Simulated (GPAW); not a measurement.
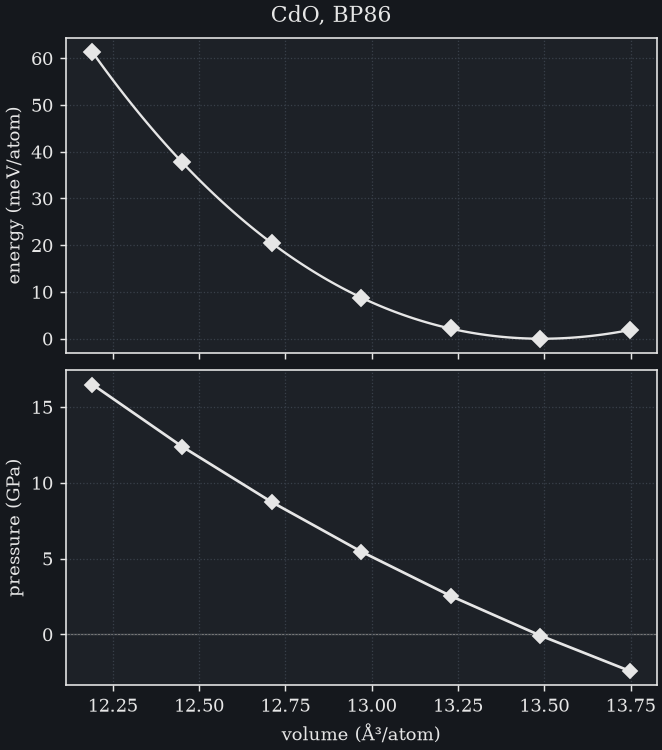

**Figure.** Energy and pressure against volume for CdO, space group Fm-3m (No. 225).

A third-order Birch–Murnaghan fit gives V0 = 13.49 Å³/atom, B0 = 129 GPa and B′ = 4.7. The energy is 61.24 meV/atom at volume 12.19 Å³/atom and 1.88 meV/atom at 13.75 Å³/atom; the lowest computed point is at volume 13.49 Å³/atom (−0.01 meV/atom), and no other minimum shows. The pressure falls from 16.48 GPa at volume 12.19 Å³/atom to −2.42 GPa at 13.75 Å³/atom, and changes sign near 13.48 Å³/atom.

Calculation (GPAW 26.7.0): PAW DFT in plane waves, on a grid or in atomic orbitals, no spin polarisation; energies at scaled volumes of the given cell, shape and fractions fixed, counted from the fit's minimum, third-order Birch-Murnaghan fit. Level: BP86.

k mesh 8×8×8; occupations Fermi–Dirac; smearing width 0.05 eV; potentials PAW data sets made by gpaw setup for the functional; wave cutoff 800 eV; program settings basis pw.

Structure:
```cif
data_structure
_symmetry_space_group_name_H-M 'P 1'
_symmetry_Int_Tables_number 1
_cell_length_a 3.3227
_cell_length_b 3.3227
_cell_length_c 3.3227
_cell_angle_alpha 60.000
_cell_angle_beta 60.000
_cell_angle_gamma 60.000
_cell_volume 25.94
loop_
_atom_site_label
_atom_site_type_symbol
_atom_site_fract_x
_atom_site_fract_y
_atom_site_fract_z
_atom_site_occupancy
Cd1 Cd 0.00000 0.00000 0.00000 1
O1 O 0.50000 0.50000 0.50000 1
```

Input of the run:
```
from ase.eos import EquationOfState
from ase.io import Trajectory, read
from ase.units import GPa
from gpaw import GPAW, PW, setup_paths

setup_paths.insert(0, '.')

atoms = read('CdO.cif')

traj = Trajectory('eos.traj', 'w')
volumes, energies = [], []
for x in [0.94, 0.96, 0.98, 1.0, 1.02, 1.04, 1.06]:
    a = atoms.copy()
    a.set_cell(atoms.cell * x**(1 / 3), scale_atoms=True)
    calc = GPAW(mode=PW(800),
                xc='GGA_X_B88+GGA_C_P86',
                kpts={'size': (8, 8, 8), 'gamma': True},
                occupations={'name': 'fermi-dirac', 'width': 0.05},
                nbands=18,
                convergence={'density': 1e-05, 'energy': 1e-05},
                maxiter=150,
                txt=f'eos-{x:.2f}.txt')
    a.calc = calc
    energies.append(a.get_potential_energy(force_consistent=True))
    volumes.append(a.get_volume())
    p = -a.get_stress()[:3].mean() / GPa
    calc.write(f'eos-{x:.2f}.gpw')
    traj.write(a)
    print(f'{x:.2f} {volumes[-1]:10.4f} A^3 {energies[-1]:14.6f} eV {p:9.3f} GPa', flush=True)

v0, e0, B = EquationOfState(volumes, energies, eos='birchmurnaghan').fit()
print(f'V0 = {v0:.4f} A^3, E0 = {e0:.6f} eV, B0 = {B / GPa:.2f} GPa')
```

Run as:
```bash
gpaw-setup -f GGA_X_B88+GGA_C_P86 Cd O
OMP_NUM_THREADS=1 python run.py
```

The BP86 equation of state behind this (2 atoms in its input) needed 90 s (wall time) on one thread of Arm Neoverse V2. The host was shared with other jobs.
